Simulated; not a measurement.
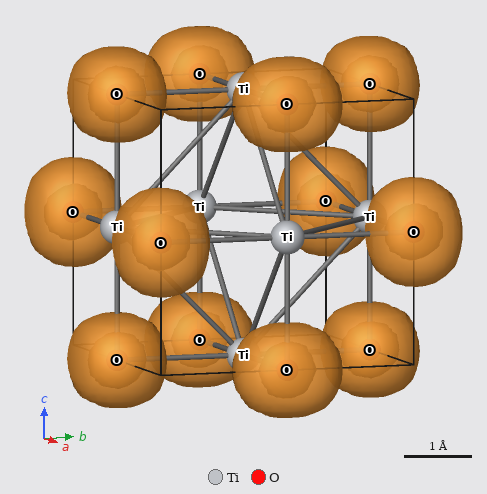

Figure 1: TiO. Isosurface of the electron localisation function at 0.75 (orange), seen slightly off an axis. Only the valence region is drawn (cores and ρ < 0.01 e/Å³ removed). Sticks mark near contacts.

Space group Pm-3m; a cell that goes back to a database of computed crystals (as listed there, or changed since), not necessarily the ambient phase; computed without spin polarisation.

These are results of an electronic-structure code, DFT PBEsol, scalar-relativistic, plane waves, PAW, not measurements.

Core electrons are frozen (PAW), and the valence fields are smoothed inside the atomic spheres.

```xyz
6
Lattice="4.0335 0.0000 0.0000 0.0000 4.0335 0.0000 0.0000 0.0000 4.0335" Properties=species:S:1:pos:R:3 pbc="T T T"
Ti    2.0168    2.0168    0.0000
Ti    0.0000    2.0168    2.0168
Ti    2.0168    0.0000    2.0168
O     0.0000    2.0168    0.0000
O     2.0168    0.0000    0.0000
O     0.0000    0.0000    2.0168
```

### Describe the localisation domains.

The ELF exceeds this value in three regions wrapped around O (the valence shell of each), counted in one cell of 6 atoms. Regions shared between cells count once. Profiles from the grid: Ti–O (2.02 Å): the ELF peaks at about 0.80 in the valence shell of O, 0.6 Å from its nucleus, and is about 0.15 at the midpoint: no localised pair shows between them. Ti–Ti (2.85 Å): the ELF is about 0.20 at the midpoint; no shared electron pair shows on this line.

Time and hardware: the PBEsol single point behind this (6 atoms in its input) took 22 s of wall time on one thread of Intel Xeon at 2.5 GHz (Skylake/Cascade Lake), with a peak memory of 0.44 GiB. Launch command: `dft run input.yaml --threads 1 --pin off --max-ram 2560MiB --backend cpu --events-out ev --progress --plain --runs-dir out`. The host was shared, so the time is rough. The program was a development build.
